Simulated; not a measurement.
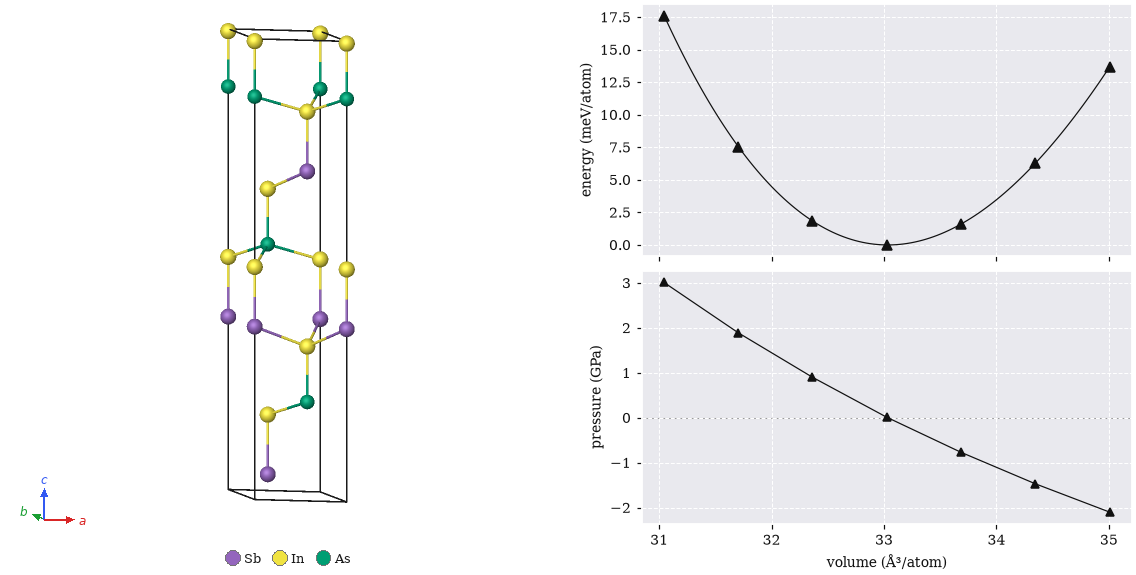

The plot gives the computed energy and pressure against volume for In₂SbAs, space group R3m (No. 160). The conventional cell is drawn beside the plot.

Cell as given: a = 7.852 Å, b = 7.852 Å, c = 7.852 Å, α = 33.61°, β = 33.61°, γ = 33.61°; 4 atoms.

Method: plane-wave DFT, no spin polarisation; energies at scaled volumes of the given cell, shape and fractions fixed, counted from the fit's minimum, third-order Birch-Murnaghan fit. Level: PBE.

- k mesh: 7×7×7
- occupations: Fermi–Dirac
- smearing width: 0.05 eV
- potentials: built-in PAW
- wave cutoff: 420 eV
- density cutoff: 1680 eV

### Give the fitted equation-of-state parameters.

A third-order Birch–Murnaghan fit gives V0 = 33.03 Å³/atom, B0 = 41.7 GPa and B′ = 4.9.

### What does the pressure do across the range?

It falls from 3.01 GPa at volume 31.04 Å³/atom to −2.10 GPa at 35.01 Å³/atom, and changes sign near 33.03 Å³/atom.

Keep in mind: the atomic fractions, and in a volume scan the shape, are frozen while scaling, which makes layered, chain and framework solids too stiff.

Timing: the PBE equation of state behind this (4 atoms in its input) took 51 s of wall time on 2 threads of Intel Xeon Platinum 8488C (Sapphire Rapids). The host was shared, so the time is rough. The program was a development build.
